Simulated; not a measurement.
**A point defect in SiO2: densities and their changes**

Supercell: a = 9.51 Å, b = 9.51 Å, c = 9.51 Å, α = 117.52°, β = 117.52°, γ = 94.36°.

Method: DFT PBE, scalar-relativistic, plane waves, PAW.

Core electrons are frozen (PAW), so the maps are meaningful between the atoms, not at the nuclei.

Part 1: The defect

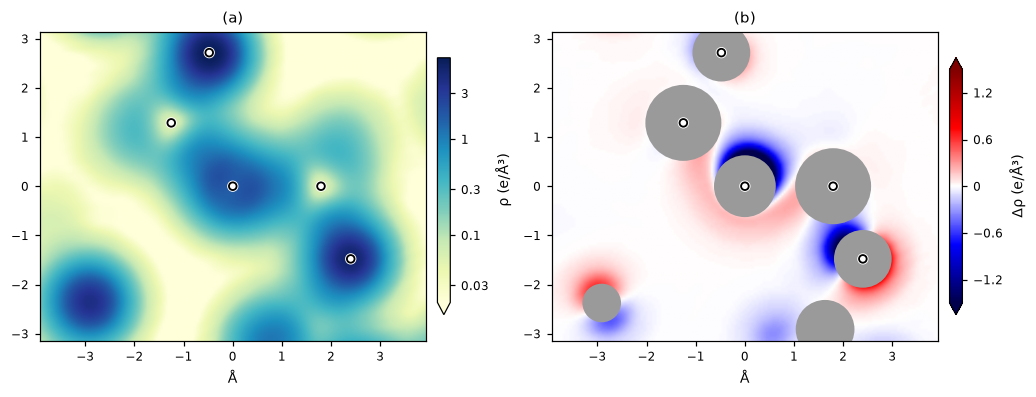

A point defect in SiO2, in a 48-site supercell (relaxed): (a) valence pseudo-density and (b) its difference from the perfect crystal, on a plane through the defect site (centre) and two of its neighbours; periodic copies of the defect may show near the edges. Circles mark nuclei; grey discs cover the cores in (b).

Host space group P4_32_12; k mesh 2×2×2, Gaussian smearing of 0.05 eV; spin-polarised. The defect started at one place with small seeded moments; other sites and spin states weren't tried.

Question: Which defect is it: a silicon vacancy, interstitial H or C on an oxygen site?

Answer: C on an oxygen site: the site holds an atom whose density differs from that of its host twins. Counted by group (filled d shells left out), the cell holds 2 valence electrons fewer than the perfect one.

Part 2: Spin

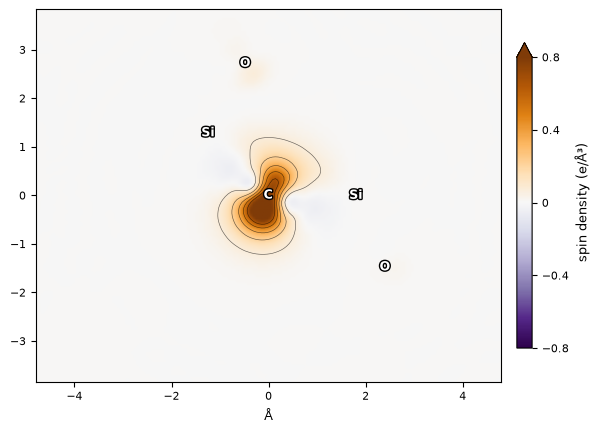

C on an oxygen site in SiO2 (48-site supercell, relaxed). Spin density (up less down): a map on a plane through the defect site (centre) and two of its neighbours; periodic copies of the defect may show near the edges.

Question: What does the spin density show?

Answer: The supercell carries 2.0 μB.
- The unpaired spin is localised: over 95 % of it stands above the even share that like atoms far from the site hold, and about 85 % lies on the three atoms within 2.2 Å of the site, out of 48. The largest shares are on the C atom at the site (85 %).
- Shares are sums over atomic cells sized by the Bader volumes, so neighbours' cells catch the tails of the central atom's orbitals, and their own moments can be near zero or opposite.

Part 3: States near the Fermi level

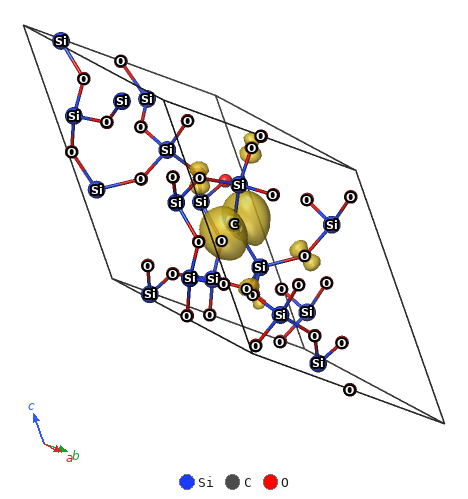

C on an oxygen site in SiO2 (48-site supercell, relaxed). Density of the Kohn–Sham states between −1.07 and −0.95 eV from the Fermi level (set midway between the highest filled and lowest empty level), scaled to one electron: yellow surface at 0.03 1/Å³, in the supercell (defect at the centre) seen at an oblique angle.

Question: Is this a localised defect state, and where does it sit?

Answer: The state is localised: over 95 % of it stands above the even share that like atoms far from the site hold, and about 75 % lies on the three atoms within 2.2 Å of the site, out of 48. The largest shares are on the C atom at the site (75 %).
Shares are sums over atomic cells sized by the Bader volumes.
Projected on a minimal set of atomic orbitals, a measure other than the cells, its character is C 2p (75 %) and O 2p (20 %).
The window holds 1 spin-orbital, filled, all of one spin.
The perfect supercell's gap on this k mesh is 5.7 eV (semilocal functionals narrow gaps, and a coarse mesh can miss the band edges).

Part 4: Another window

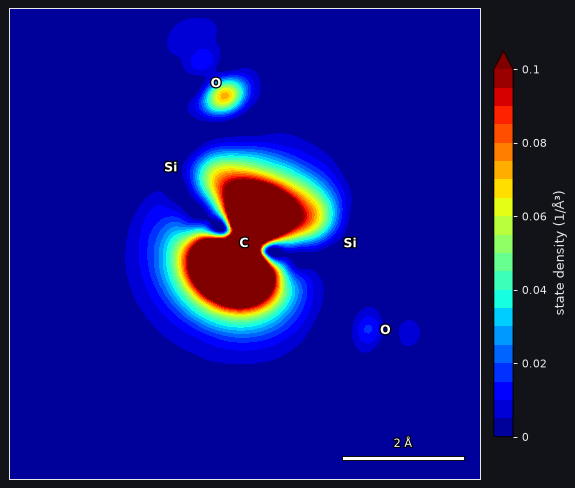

*C on an oxygen site in SiO2 (48-site supercell, relaxed). Density of the Kohn–Sham states between +0.95 and +1.04 eV from the Fermi level (set midway between the highest filled and lowest empty level), scaled to one electron: a map on a plane through the defect site (centre) and two of its neighbours; periodic copies of the defect may show near the edges.*

Question: Describe this state.

Answer: The state is localised: over 95 % of it stands above the even share that like atoms far from the site hold, and about 80 % lies on the three atoms within 2.2 Å of the site, out of 48. The largest shares are on the C atom at the site (75 %). Shares are sums over atomic cells sized by the Bader volumes. Projected on a minimal set of atomic orbitals, a measure other than the cells, its character is C 2p (75 %), O 2p (10 %) and Si 3p (10 %). The window holds 1 spin-orbital, empty, all of one spin. The perfect supercell's gap on this k mesh is 5.7 eV (semilocal functionals narrow gaps, and a coarse mesh can miss the band edges).

Part 5: Changing the charge

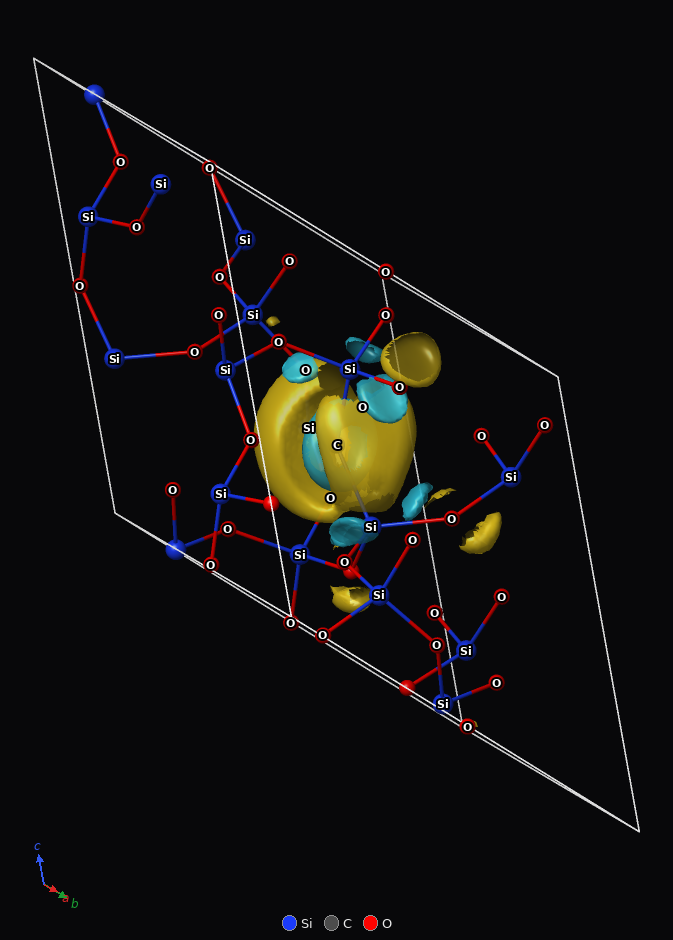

C on an oxygen site in SiO2 (48-site supercell, charge −1 at the neutral defect's positions). Change of density from the neutral defect, for each electron added, positive where density is gained: yellow surfaces at +0.015 and cyan ones at −0.015 1/Å³, in the supercell (defect at the centre) seen slightly off an axis (the regions close to the nuclei are left out). Cores are masked to 0.8 Å (Si), 0.6 Å (C) and 0.6 Å (O).

Host space group P4_32_12; k mesh 2×2×2, Gaussian smearing of 0.05 eV; spin-polarised; the charge is compensated by a uniform background, with no correction for the cell's size. The defect started at one place with small seeded moments; other sites and spin states weren't tried.

Question: Where does the charge come from or go?

Answer: The map is the change of the whole density, so it holds the host's screening as well as the carrier: about 60 % of it stands above the even share that like atoms far from the site hold, and about 45 % lies on the three atoms within 2.2 Å of the site, out of 48. The largest shares are on the C atom at the site (45 %). Shares are sums over atomic cells sized by the Bader volumes. The moment goes from 2.0 to 1.0 μB. The moment changes by about one μB, so the electron added is of one spin; this alone doesn't say whether it belongs to the defect or to a host band.

Run times: 5.3 min (neutral defect), 12 s (perfect supercell), 78 s (state densities) and 5.7 min (charged defect), on 4 threads of Arm Neoverse N1 (shared host).
